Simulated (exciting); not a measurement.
## Energy of Yb along an even scaling of the cell

System: Yb (Fm-3m, 1 atom in the cell).
Method: Kohn-Sham DFT of a periodic cell, PBE, all-electron LAPW+lo, shipped species files, spin-polarised (exciting sodium).

The 7 runs differ only in the geometry, by an even scaling of the cell at fixed fractional positions. The structure derives from an entry of the Crystallography Open Database.

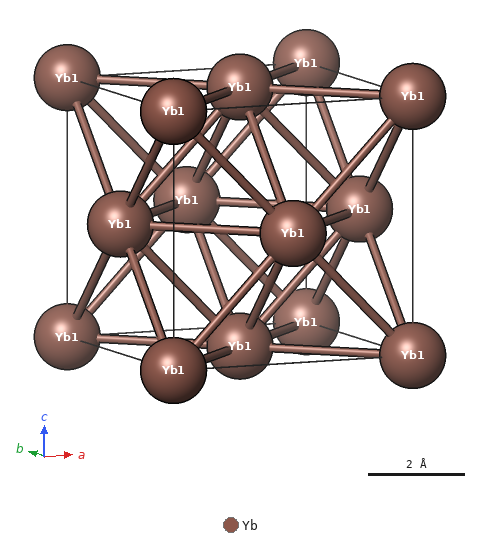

Figure 1. The structure of run 4 (ball-and-stick view of the cell 4 times as large as that of the calculation, set on its symmetry axes, seen slightly off an axis; atoms are numbered from 1 in the order of the input).

### Input of run 4
```
<input>
  <title>Yb</title>
  <structure speciespath="./" tshift="false">
    <crystal scale="1">
      <basevect>0.000000000000 5.183707732461 5.183707732461</basevect>
      <basevect>5.183707732461 0.000000000000 5.183707732461</basevect>
      <basevect>5.183707732461 5.183707732461 0.000000000000</basevect>
    </crystal>
    <species speciesfile="Yb.xml" rmt="2.3">
      <atom coord="0.000000000000 0.000000000000 0.000000000000" bfcmt="0 0 -8"/>
    </species>
  </structure>
  <groundstate do="fromscratch" ngridk="8 8 8" rgkmax="9.5" gmaxvr="14" lmaxapw="10" lmaxmat="10" lmaxvr="8" xctype="GGA_PBE" stype="Fermi Dirac" swidth="0.00183747" nempty="22" ValenceRelativity="iora*" epsengy="1e-05" epspot="1e-05" maxscl="90" tforce="true" outputlevel="normal">
    <spin reducebf="0.5"/>
  </groundstate>
  <properties>
    <chargedensityplot>
      <plot3d>
        <box grid="20 20 20">
          <origin coord="0 0 0"/>
          <point coord="1 0 0"/>
          <point coord="0 1 0"/>
          <point coord="0 0 1"/>
        </box>
      </plot3d>
    </chargedensityplot>
    <elfplot>
      <plot3d>
        <box grid="20 20 20">
          <origin coord="0 0 0"/>
          <point coord="1 0 0"/>
          <point coord="0 1 0"/>
          <point coord="0 0 1"/>
        </box>
      </plot3d>
    </elfplot>
    <exccplot>
      <plot3d>
        <box grid="20 20 20">
          <origin coord="0 0 0"/>
          <point coord="1 0 0"/>
          <point coord="0 1 0"/>
          <point coord="0 0 1"/>
        </box>
      </plot3d>
    </exccplot>
  </properties>
</input>
```

Command:
```bash
OMP_NUM_THREADS=1 exciting_smp
```

Lattice vectors (Å) and fractional positions of run 4:
```
   0.000000    2.743100    2.743100
   2.743100    0.000000    2.743100
   2.743100    2.743100    0.000000
Yb  0.000000  0.000000  0.000000
```

Run 6 has the same physical settings and fractional positions; its lattice vectors (Å) are:
```
   0.000000    2.779198    2.779198
   2.779198    0.000000    2.779198
   2.779198    2.779198    0.000000
```

### Results, with one run withheld

| run | volume per atom (Å³) | free energy per atom, from the lowest run given (meV) |
| --- | --- | --- |
| 1 | 38.805 | 0.00 |
| 2 | 39.630 | 8.06 |
| 3 | 40.456 | 17.39 |
| 4 | 41.281 | 27.85 |
| 5 | 42.107 | 39.17 |
| 6 | 42.933 | ? |
| 7 | 43.758 | 65.63 |

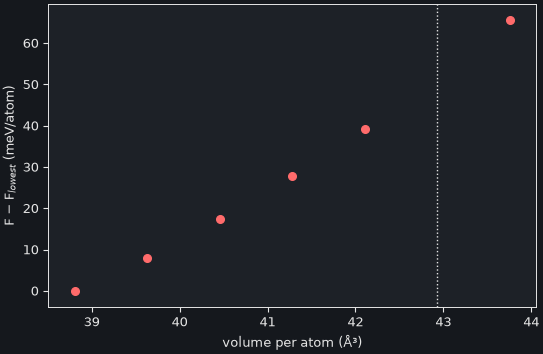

Figure 2. Free energy per atom of the runs given; the dotted line marks run 6.

Fit the runs given and predict run 6.

A cubic polynomial in V^(−2/3) (the Birch–Murnaghan form), fitted to the 6 runs given, misses them by at most 0.10 meV per atom. With x = V^(−2/3) − 0.08417 Å⁻², it reads F = 23.465 − 9268.5 x + 5.7854e+05 x² − 1.5758e+07 x³ (meV per atom). At run 6 it gives 51.89 meV per atom, and the run itself gives 51.44. The fit has no minimum inside this range.

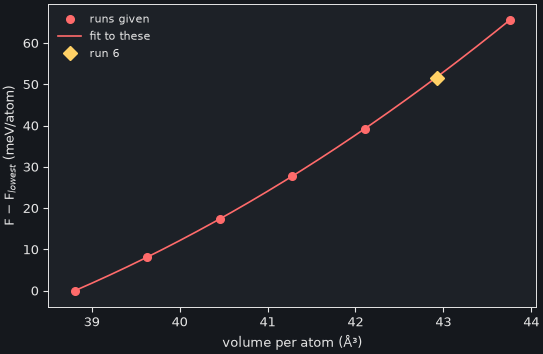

Figure 3. The fit and the withheld run.

### Some lines of the output (run 6)
```
[...]
 Total energy                               :    -14075.92916088
 DOS at Fermi energy (states/Ha/cell)       :        33.05686991
 Absolute change in total energy   (target) :  0.184480E-05  ( 0.100000E-04)
 Total energy                               :    -14075.92914479
 DOS at Fermi energy (states/Ha/cell)       :        33.05691836
 Absolute change in total energy   (target) :  0.160889E-04  ( 0.100000E-04)
 Total energy                               :    -14075.92915408
 DOS at Fermi energy (states/Ha/cell)       :        33.05688646
 Absolute change in total energy   (target) :  0.929269E-05  ( 0.100000E-04)
 Total energy                               :    -14075.92915339
 DOS at Fermi energy (states/Ha/cell)       :        33.05689242
 Absolute change in total energy   (target) :  0.685201E-06  ( 0.100000E-04)
 Total energy                               :    -14075.92915502
 DOS at Fermi energy (states/Ha/cell)       :        33.05689254
```

Notes: Points of doubt noted for this run: forces with spin.

Wall-clock times: PBE equation of state (6 runs), 2.6 to 3.2 min each; PBE single point, 3.7 min. They ran on one thread of Arm Neoverse V1. Each time covers all that its run computed. The hosts were shared, so the times are rough.
